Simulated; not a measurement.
System: BeCo.

```
Be Co
1.0
     2.57296    0.00000    0.00000
     0.00000    2.57296    0.00000
     0.00000    0.00000    2.57296
Be Co
1 1
Direct
  0.00000 0.00000 0.00000
  0.50000 0.50000 0.50000
```

Space group Pm-3m; spin-polarised.

Level of theory: DFT r2SCAN, scalar-relativistic, plane waves, PAW.

What can the converged valence pseudo-density, electron localisation function and spin density tell about the bonding?

Answer. Be–Co (2.23 Å): ρ is about 0.38 e/Å³ halfway; the ELF is about 0.30 at the midpoint; no localised pair shows between them.
The largest spin moments sit on Co: +0.5 μB in one cell of 2 atoms: parallel main moments, as the calculation's own cell holds one site of this kind. The cell of the calculation (2 atoms) carries 0.5 μB of net spin moment.

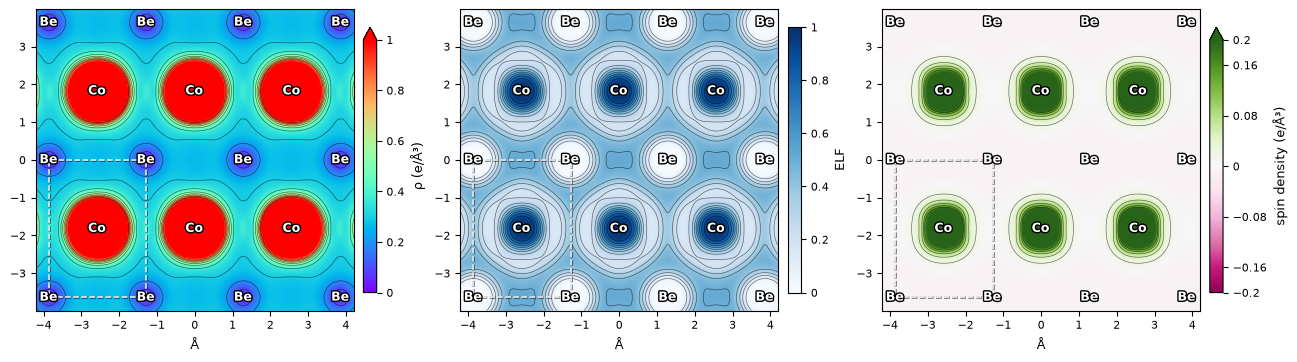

Computed valence pseudo-density, electron localisation function and spin density on the (101) plane of the conventional cell, in this order. 

Core electrons are frozen (PAW), and the valence fields are smoothed inside the atomic spheres.

The r2SCAN cell relaxation behind this (2 atoms in its input) took 30 s on one thread of Intel Xeon at 2.7 GHz, with a peak memory of 0.46 GiB. Command: `dft run input.yaml --threads 1 --pin off --max-ram 2560MiB --backend cpu --events-out ev --progress --plain --runs-dir out`. The host was shared, so the time is rough. The program was a development build.
